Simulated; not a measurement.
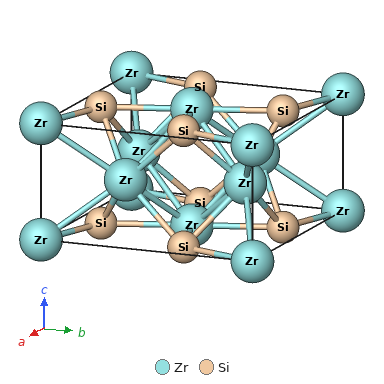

System: Zr₃Si₂, space group P4/mbm (No. 127). The picture shows the cell.

Starting cell:
```
CELL_PARAMETERS angstrom
7.10844 0.00000 0.00000
0.00000 7.10844 0.00000
0.00000 0.00000 3.70513
ATOMIC_POSITIONS crystal
Zr 0.17391 0.67391 0.50000
Zr 0.82609 0.32609 0.50000
Zr 0.32609 0.17391 0.50000
Zr 0.67391 0.82609 0.50000
Zr 0.00000 0.00000 0.00000
Zr 0.50000 0.50000 0.00000
Si 0.62195 0.12195 0.00000
Si 0.37805 0.87805 0.00000
Si 0.87805 0.62195 0.00000
Si 0.12195 0.37805 0.00000
```

Method: all atoms of one element of a crystal moved along a line, all else fixed, by plane-wave density functional theory with PAW datasets, free energies less that of the undisturbed cell, pressure positive in compression; scalar-relativistic. Level: r2SCAN, no spin polarisation.

- wave cutoff: 500 eV
- k mesh: 6×6×10
- occupations: Gaussian
- smearing width: 0.15 eV
- k shift: (0, 0, 0) (mesh steps)
- start: relaxed
- moved element: Si
- direction: (0, 0, 1) (Cartesian unit vector)

The points at displacement −0.075, −0.025, 0.05 and 0.1 follow from computed ones by symmetry.

Describe the result: the energy change, force along the direction (sum over moved atoms) and pressure against displacement. The displacement takes the values −0.1000, −0.0750, −0.0500, −0.0250, 0.0000, 0.0250, 0.0375, 0.0500, 0.0625, 0.0750, 0.0875, 0.1000 Å.

The energy rises on both sides of the starting structure, which is therefore the lowest of these points. The energy change is 0.1667 eV/cell at displacement −0.1000 Å and 0.1667 eV/cell at 0.1000 Å; the lowest computed point is at displacement 0.0000 Å (0.0000 eV/cell). The force along the direction (sum over moved atoms) falls from 3.32 eV/Å at displacement −0.1000 Å to −3.32 eV/Å at 0.1000 Å, and changes sign near 0.000 Å. The pressure goes from 0.322 GPa at displacement −0.1000 Å to 0.322 GPa at 0.1000 Å, not monotonically, with a low of 0.019 GPa at 0.0000 Å. The harmonic force constant k (E = k x²/2 near the start) is 33.5 eV/Å².

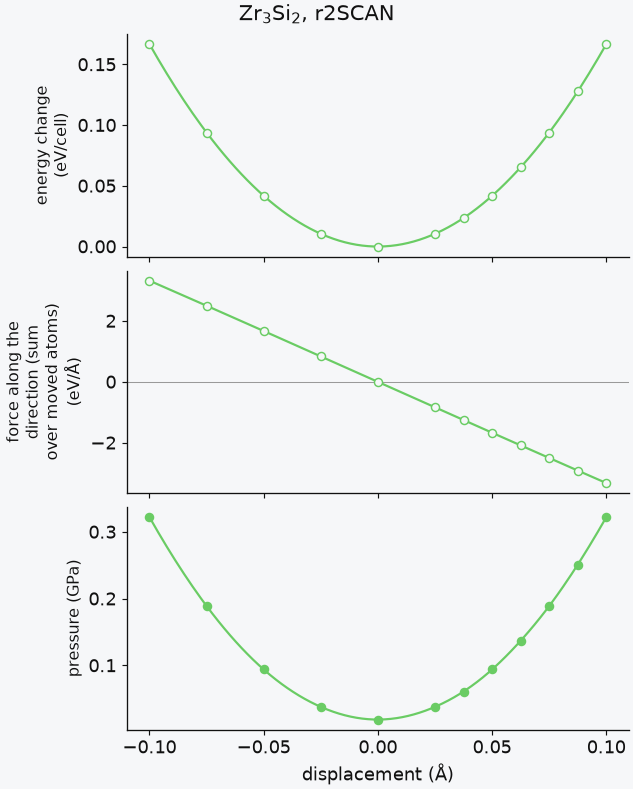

Run times: 8 of the runs behind this (r2SCAN single point; inputs of 10 atoms) took 30 to 81 s of wall time each (median 58 s), on 2 threads of Arm Neoverse V1 or virtual AMD Turin (Zen 5). Launch command: `dft run input.yaml --threads 2 --pin off --max-ram 5120MiB --backend cpu --events-out ev --progress --plain --runs-dir out`. The hosts were shared, so the times are rough. The program was a development build.
